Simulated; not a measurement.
**ZnPt$_{17}$S$_{36}$ (charge −1): single-point calculation (part 3 of 3)**

ZnPt$_{17}$S$_{36}$ (defect cell, 54 atoms in the cell, total charge −1); DFT PBE, scalar-relativistic, plane waves, PAW, spin-polarised; cutoff 420 eV, 3×3×1 k-mesh, Gaussian smearing of 0.05 eV, collinear spins. The structure derives from an entry of the Crystallography Open Database.

**Output, continued**
```
  k-point 4 ↓: bands = ["-88.7299", "-88.7094", "-88.7093", "-88.7093", "-88.7092", "-88.7092", "-88.7091", "-88.6577", "-88.6305", "-88.6269", ... 113 levels left out ..., "4.4682", "4.4809", "4.5034", "4.5242", "4.5254", "4.5443", "4.5467", "4.6261", "4.6373", "4.6505", "4.6876", "4.6902", "4.6970", "4.7234", "4.7334", "4.7444", "4.7958", "4.8283", "4.8803", "4.9185", "5.0198", "5.0429", "5.0761", "5.1065", "5.1161", "5.1319", "5.1336", "5.2105", "5.2386",
      "5.3148", "5.3457", "5.3680", "5.4397", "5.4614", "5.5072", "5.5077", "5.5523", "5.6451", "5.6512", "5.7285", "5.8833", "5.8914", "5.9486", "5.9575", "6.0421", "6.0429", "6.0725", "6.0990", "6.1672", "6.1684", "6.2201", "6.2594", "6.2917", "6.3246", "6.3275", "6.3471", "6.3943", "6.4295", "6.4765", "6.5131", "6.5257", "6.5263", "6.5460", "6.6078", "6.6505", "6.6797", "6.7225", "6.7787", "6.8532",
      "7.0615", "7.1942", "7.2102", "7.2804", "7.3832", "7.4556", "7.4901", "7.5340", "7.5564", "7.5639", "7.6124", "7.6223", "7.6490", "7.6519", "7.6878", "7.7529", "7.7585", "7.8355", "7.8529", "7.8581", "7.8771", "7.8820", "7.9089", "7.9435", "7.9730", "7.9742", "8.0223", "8.0318", "8.0581", "8.2266", "8.3157", "8.3609", "8.3787", "8.4237", "8.4333", "8.5106", "8.5126", "8.5360", "8.5590", "8.6280",
      "8.6346", "8.6779", "8.7547", "8.8594", "8.9121", "8.9658", "8.9842", "9.0071", "9.0808", "9.1229", "9.1512", "9.2390", "9.2499", "9.3480", "9.3630", "9.3952", "9.4007", "9.4725", "9.4816", "9.4971", "9.5184", "9.5666", "9.6040", "9.6247", "9.6873", "9.7721", "9.7813", "9.9228", "10.0150", "10.1126", "10.1159", "10.1754", "10.4284", "10.5437", "10.6536", "10.8222", "11.6201", "11.6300", "11.7164", "11.7801",
      "11.8694", "12.0002", "12.0111", "12.0516", "12.0722", "12.1176", "12.2063", "12.2078", "12.2823", "12.3029", "12.3429", "12.3785", "12.4240", "12.4423", "12.4921", "12.5071", "12.6206", "12.6240", "12.6715", "12.6857", "12.7129", "12.7644", "12.8203", "12.8205", "12.8658", "12.8941", "12.9636", "13.0240", "13.1053", "13.2878", "15.4084", "15.7905", "15.8535", "15.9880", "16.0873", "16.1101", "16.1342", "16.2035", "16.2519", "16.2668",
      "16.2729", "16.4266", "16.4608", "16.4919", "16.5836", "16.6453", "16.7658", "16.8142", "16.9403", "16.9744", "17.0130"]
--- Löwdin populations: 54 sites ---
  site symbol       q [e]    m [muB]
     0     Zn     10.7549     0.0000
     1     Pt     17.3421     0.0000
     2     Pt     17.3308     0.0000
     3     Pt     17.3463     0.0000
     4     Pt     17.3308     0.0000
     5     Pt     17.3463     0.0000
     6     Pt     17.3308     0.0000
     7     Pt     17.3463     0.0000
     8     Pt     17.3308     0.0000
     9     Pt     17.3463     0.0000
    10     Pt     17.3435    -0.0000
    11     Pt     17.3599    -0.0000
    12     Pt     17.3308     0.0000
    13     Pt     17.3463     0.0000
    14     Pt     17.3428     0.0000
    15     Pt     17.3623     0.0000
    16     Pt     17.3308     0.0000
    17     Pt     17.3463     0.0000
    18      S      6.4365     0.0000
    19      S      6.2061     0.0000
    20      S      6.2508     0.0000
    21      S      6.2266     0.0000
    22      S      6.4365     0.0000
    23      S      6.2061     0.0000
    24      S      6.2276    -0.0000
    25      S      6.1932     0.0000
    26      S      6.2509     0.0000
    27      S      6.2265     0.0000
    28      S      6.2508     0.0000
    29      S      6.2266     0.0000
    30      S      6.2276    -0.0000
    31      S      6.1932     0.0000
    32      S      6.2276    -0.0000
    33      S      6.1931     0.0000
    34      S      6.4365     0.0000
    35      S      6.2061     0.0000
    36      S      6.2270    -0.0000
    37      S      6.4087     0.0000
    38      S      6.2075     0.0000
    39      S      6.2140    -0.0000
    40      S      6.2075     0.0000
    41      S      6.2140    -0.0000
    42      S      6.2471     0.0000
    43      S      6.2301     0.0000
    44      S      6.2471     0.0000
    45      S      6.2302     0.0000
    46      S      6.2075     0.0000
    47      S      6.2140    -0.0000
    48      S      6.2270    -0.0000
    49      S      6.4086     0.0000
    50      S      6.2471     0.0000
    51      S      6.2301     0.0000
    52      S      6.2270    -0.0000
    53      S      6.4086     0.0000
  spilling = 0.007862 (of n_electrons = 535.000000)
--- Bader charges: 54 sites ---
  site symbol  charge [e]  shift [e]    m [muB]
     0     Zn      0.8827     0.0007     0.0000
     1     Pt      0.4491     0.0115     0.0000
     2     Pt      0.4534     0.0118     0.0000
     3     Pt      0.4440     0.0114     0.0000
     4     Pt      0.4534     0.0118     0.0000
     5     Pt      0.4440     0.0114     0.0000
     6     Pt      0.4534     0.0118     0.0000
     7     Pt      0.4440     0.0114     0.0000
     8     Pt      0.4534     0.0118     0.0000
     9     Pt      0.4440     0.0114     0.0000
    10     Pt      0.4484     0.0115     0.0000
    11     Pt      0.4274     0.0113     0.0000
    12     Pt      0.4535     0.0118     0.0000
    13     Pt      0.4440     0.0114     0.0000
    14     Pt      0.4481     0.0115     0.0000
    15     Pt      0.4242     0.0112     0.0000
    16     Pt      0.4534     0.0118     0.0000
    17     Pt      0.4440     0.0114     0.0000
    18      S     -0.3964     0.0041     0.0000
    19      S     -0.2268     0.0058     0.0000
    20      S     -0.2581     0.0057     0.0000
    21      S     -0.2415     0.0058     0.0000
    22      S     -0.3964     0.0041     0.0000
    23      S     -0.2268     0.0058     0.0000
    24      S     -0.2453     0.0058     0.0000
    25      S     -0.2121     0.0057     0.0000
    26      S     -0.2582     0.0057     0.0000
    27      S     -0.2414     0.0058     0.0000
    28      S     -0.2581     0.0057     0.0000
    29      S     -0.2415     0.0058     0.0000
    30      S     -0.2453     0.0058     0.0000
    31      S     -0.2120     0.0057     0.0000
    32      S     -0.2453     0.0058     0.0000
    33      S     -0.2120     0.0057     0.0000
    34      S     -0.3964     0.0041     0.0000
    35      S     -0.2268     0.0058     0.0000
    36      S     -0.2408     0.0056     0.0000
    37      S     -0.3766     0.0044     0.0000
    38      S     -0.2199     0.0057     0.0000
    39      S     -0.2380     0.0059     0.0000
    40      S     -0.2199     0.0057     0.0000
    41      S     -0.2379     0.0059     0.0000
    42      S     -0.2543     0.0056     0.0000
    43      S     -0.2452     0.0057     0.0000
    44      S     -0.2543     0.0056     0.0000
    45      S     -0.2452     0.0057     0.0000
    46      S     -0.2199     0.0057     0.0000
    47      S     -0.2380     0.0059     0.0000
    48      S     -0.2408     0.0056     0.0000
    49      S     -0.3765     0.0044     0.0000
    50      S     -0.2543     0.0056     0.0000
    51      S     -0.2452     0.0057     0.0000
    52      S     -0.2408     0.0056     0.0000
    53      S     -0.3765     0.0044     0.0000
  estimated error of the sums over rays = 6.4e-4 e
```

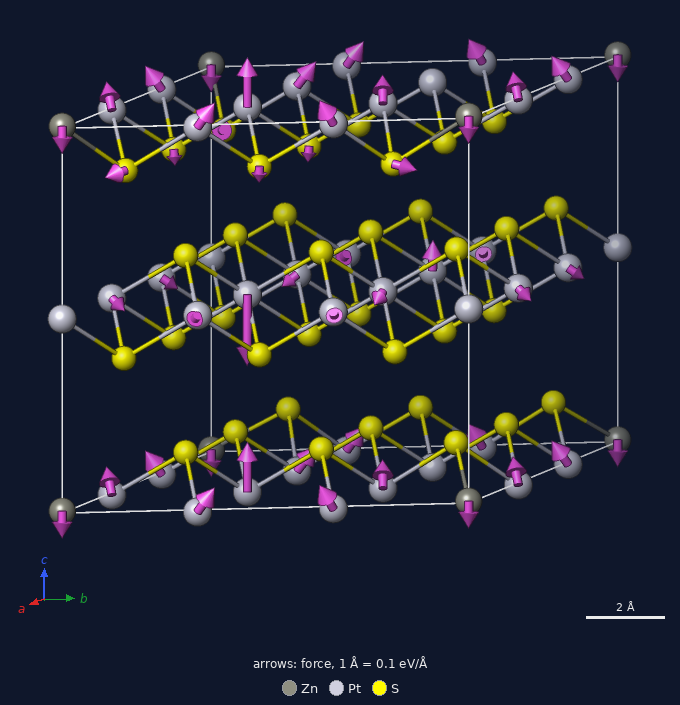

**Figure 1.** Forces on the atoms as pink arrows (ball-and-stick view of the cell of the calculation, seen slightly off an axis); the smallest are left out. The largest act on Pt16 (0.19 eV/Å); Pt15 (0.13 eV/Å); Pt3, Pt5, Pt7, Pt9, Pt13, Pt17 (0.09 eV/Å); Pt12 (0.08 eV/Å), among others. Atoms are counted from 1 in the order of the input and aren't labelled in the picture. 

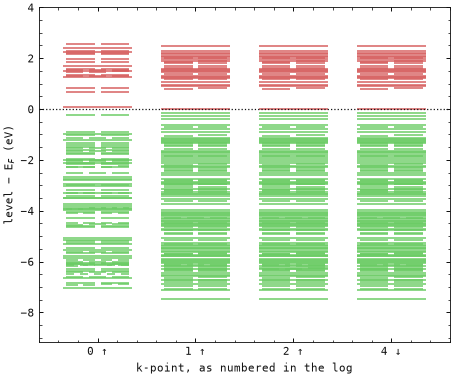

**Figure 2.** Kohn–Sham levels near the Fermi level (dotted) at the few k-points that the log prints; levels within 0.02 eV of each other stand side by side. The system is metallic on the full mesh.

The run was set up as follows.

**The input**
```yaml
crystal:
  lattice:
    - [10.6296, 0.0, 0.0]
    - [-5.3148, 9.205504, 0.0]
    - [0.0, 0.0, 10.0776]
  atoms:
    - { symbol: Zn, position: [-0.0001786423, 4.77348e-05, 0.0049915115], spin: 0.2 }
    - { symbol: Pt, position: [-0.0001191598, 9.703e-06, 0.5044472133] }
    - { symbol: Pt, position: [-0.0003706858, 0.3328308683, -0.0059131832] }
    - { symbol: Pt, position: [0.0001478175, 0.3333975324, 0.5051327568] }
    - { symbol: Pt, position: [-0.0003751437, 0.6670763995, -0.0058993177] }
    - { symbol: Pt, position: [0.0001378969, 0.6668912395, 0.5051296132] }
    - { symbol: Pt, position: [0.3327792179, 0.0002283992, -0.0058902056] }
    - { symbol: Pt, position: [0.3329988709, -0.0002502109, 0.5051307817] }
    - { symbol: Pt, position: [0.3327790165, 0.3328279493, -0.0059144889] }
    - { symbol: Pt, position: [0.3329982176, 0.3333964472, 0.5051326247] }
    - { symbol: Pt, position: [0.3331463606, 0.6667164636, -0.0048357185] }
    - { symbol: Pt, position: [0.3332152803, 0.6666789072, 0.5060114276] }
    - { symbol: Pt, position: [0.6670307665, 0.0002287217, -0.0059020754] }
    - { symbol: Pt, position: [0.666497955, -0.0002528283, 0.5051336756] }
    - { symbol: Pt, position: [0.6664740144, 0.3333754914, -0.0068657432] }
    - { symbol: Pt, position: [0.6665459602, 0.3333488806, 0.5057411079] }
    - { symbol: Pt, position: [0.6670353787, 0.667078011, -0.0059123803] }
    - { symbol: Pt, position: [0.6664951817, 0.6668906412, 0.5051327481] }
    - { symbol: S, position: [0.1156543681, 0.231708427, 0.1230308299], spin: 0.2 }
    - { symbol: S, position: [0.1107541069, 0.221771889, 0.627309255] }
    - { symbol: S, position: [0.1109652033, 0.5556168469, 0.1182438697] }
    - { symbol: S, position: [0.1102696605, 0.5552122586, 0.627684809] }
    - { symbol: S, position: [0.1156459982, 0.8842048284, 0.1230545832], spin: 0.2 }
    - { symbol: S, position: [0.1107517288, 0.8891357761, 0.6273137403] }
    - { symbol: S, position: [0.4440436036, 0.2221679248, 0.1166276234] }
    - { symbol: S, position: [0.4442068791, 0.2221830769, 0.628006333] }
    - { symbol: S, position: [0.4442373445, 0.5556206099, 0.1182261631] }
    - { symbol: S, position: [0.4446765712, 0.5552124049, 0.627675361] }
    - { symbol: S, position: [0.4442418189, 0.8888922221, 0.1182479555] }
    - { symbol: S, position: [0.4446813824, 0.8896224784, 0.6276843185] }
    - { symbol: S, position: [0.7777011115, 0.2221611347, 0.116617794] }
    - { symbol: S, position: [0.7777148175, 0.2221819218, 0.628002691] }
    - { symbol: S, position: [0.7776851046, 0.5558076551, 0.1166220411] }
    - { symbol: S, position: [0.7777078121, 0.5556847428, 0.6280042565] }
    - { symbol: S, position: [0.7681732451, 0.8842149456, 0.1230323169], spin: 0.2 }
    - { symbol: S, position: [0.7781193132, 0.8891359489, 0.6273121454] }
    - { symbol: S, position: [0.2221945062, 0.1111733565, 0.3813730844] }
    - { symbol: S, position: [0.2280205603, 0.1141444637, 0.8692030098], spin: 0.2 }
    - { symbol: S, position: [0.2224141952, 0.4450857093, 0.3819526118] }
    - { symbol: S, position: [0.2218966323, 0.4442141811, 0.8730914137] }
    - { symbol: S, position: [0.222412728, 0.7774790141, 0.3819466868] }
    - { symbol: S, position: [0.2219016482, 0.7779657782, 0.8731174456] }
    - { symbol: S, position: [0.5553838403, 0.1110233413, 0.3821532665] }
    - { symbol: S, position: [0.5555615758, 0.1115405777, 0.8712794944] }
    - { symbol: S, position: [0.5553833718, 0.4445059122, 0.3821457204] }
    - { symbol: S, position: [0.5555633528, 0.4442910015, 0.8712614722] }
    - { symbol: S, position: [0.5548118002, 0.7774811668, 0.3819455024] }
    - { symbol: S, position: [0.5556556043, 0.7779703983, 0.8730956821] }
    - { symbol: S, position: [0.8887191842, 0.1111717207, 0.3813809732] }
    - { symbol: S, position: [0.8857034741, 0.1141590001, 0.8691923418], spin: 0.2 }
    - { symbol: S, position: [0.8888646004, 0.4445051746, 0.3821551504] }
    - { symbol: S, position: [0.8883081586, 0.4442941862, 0.8712787884] }
    - { symbol: S, position: [0.8887155166, 0.7776961142, 0.3813710701] }
    - { symbol: S, position: [0.8857172042, 0.7718356849, 0.8692028574], spin: 0.2 }
magnetization:
  spin_polarized: true
total_charge: -1
basis:
  ecutwfc: 420
  fft_grid_basis: typed
kpoints:
  mp_grid: { grid: [3, 3, 1] }
hamiltonian:
  xc: pbe
  pseudopotentials: { kind: paw }
scf:
  occupations: { method: gaussian, width: 0.05 }
output:
  forces: true
  stress: false
  eigenvalues: true
  bader: true
  write_density: true
  volumetric_format: npy
  populations: true
```

Command:
```bash
dft run input.yaml --threads 8 --pin off --max-ram 16384MiB --backend cpu --events-out ev --progress --plain --runs-dir out
```

**Results in brief**

- outcome: converged
- electrons treated: 535
- free energy: −248691.2603 eV
- Fermi energy: 10.817 eV
- gap on the k-point mesh: none (metallic)
- net moment of the cell: 0.00 μB
- integrated absolute moment: 0.00 μB
- largest force (length of the vector): 0.188 eV/Å
- hardware: 8 threads of Arm Neoverse V1, 24 GiB of memory available, shared host
- wall time: 5.1 min (CPU time 40 min)
- peak memory: 11 GiB

Notes on the run: starting moments were lost or changed. The cell is charged and computed with a neutralising background, so its energy and pressure depend on the cell and aren't those of a real crystal. Spin–orbit coupling is left out, which matters for Pt. The k-point mesh may be coarse for a cell of this size, so the results may not be converged.
